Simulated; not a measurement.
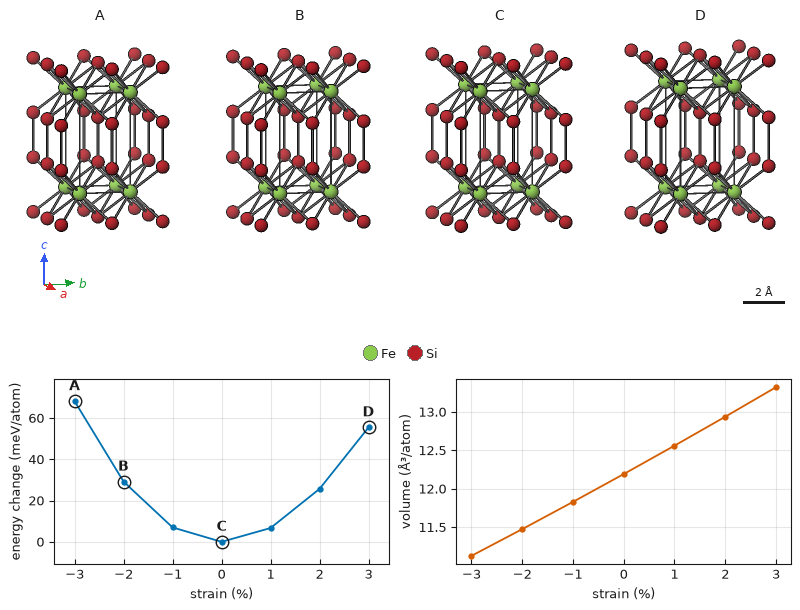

Members of a series of calculations on crystalline FeSi2 (set up in P4/mmm), marked on the first curve. The picture is a ball-and-stick view of the cell of the calculation, seen slightly off an axis.

All numbers below come from an electronic-structure code, DFT PBEsol, scalar-relativistic, plane waves, PAW. (plane-wave cutoff 420 eV; k-point mesh 16 × 16 × 8; occupations gaussian; smearing width 0.1 eV; no spin polarisation)

### Which kind of strain is it, and how does the structure respond?

Equal strain along all axes, cell held, atoms relaxed. A (strain −3.0 %): energy change 68.1 meV/atom, volume 11.13 Å³ per atom. B (strain −2.0 %): energy change 29.2 meV/atom, volume 11.47 Å³ per atom. C (strain 0.0 %): energy change 0.0 meV/atom, volume 12.19 Å³ per atom. D (strain 3.0 %): energy change 55.5 meV/atom, volume 13.32 Å³ per atom. The rest compares A with D. Cell: a = b 2.596 → 2.757 Å (+6.2 %), c 4.953 → 5.260 Å (+6.2 %). Volume +19.7 %. Some distances before and after: Si–Si 2.239 → 2.428 Å, Fe–Si 2.283 → 2.409 Å.

Wall times with 3 atoms in the input, where recorded: PBEsol single point, 7.7 s; PBEsol relaxation (6 runs), 20 to 21 s each. They ran on one thread (processor not recorded). Each time covers all that its run computed. The program was a development build.
